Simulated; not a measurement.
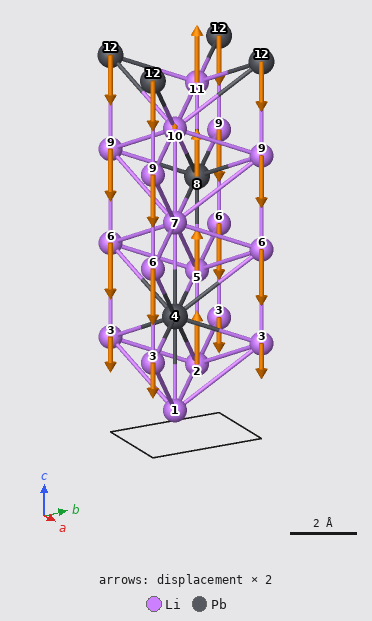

This is a relaxation of a slab of composition Li$_{3}$Pb (cut from the Fm-3m phase). The starting structure is drawn; orange arrows show the displacements, 2 times their true length.

A ball-and-stick model of the cell of the calculation, outlined in the plane, without the vacuum, seen slightly off an axis.

The slab is the (1 1 1) face of Li3Pb.

Level of theory: DFT PBE, scalar-relativistic, plane waves, PAW. Settings: plane-wave cutoff 420 eV; k-point mesh 9 × 9 × 1; occupations gaussian; smearing width 0.1 eV; no spin polarisation; dipole correction; atoms relaxed in a fixed cell; force threshold 0.02 eV/Å; at most 60 steps.

What did the optimiser do to the structure, and how much energy did it gain?

Over 11 accepted moves (12 points after the start) the energy falls by 0.318 eV per cell of the calculation. Largest force component: 0.44 eV/Å at the start, 0.012 eV/Å at the end. 1 step only repeated the SCF at the same geometry. The largest move relative to the layer's centre is that of Li11, 0.89 Å along the normal (+c). By element the largest moves are Li 0.89 Å, Pb 0.78 Å. The cell doesn't change. Some distances before and after: Li2–Pb4 3.351 → 2.928 Å, Li10–Pb12 3.351 → 2.939 Å, Li9–Li10 2.902 → 3.310 Å, Li1–Li2 2.902 → 3.302 Å. Among the angles between lasting bonds that change: Pb8–Li11–Pb12 109.5° → 75.6°, Li6–Li9–Pb8 70.5° → 102.1°, Pb8–Li9–Pb12 109.5° → 77.9°.

Timing: the PBE relaxation behind this (12 atoms in its input) took 77 s of wall time on 2 threads of AMD EPYC 9R45 (Zen 5), with a peak memory of 0.88 GiB. Launch command: `dft run input.yaml --threads 2 --pin off --max-ram 5632MiB --backend cpu --events-out ev --progress --plain --runs-dir out`. The host was shared, so the time is rough. The program was a development build.
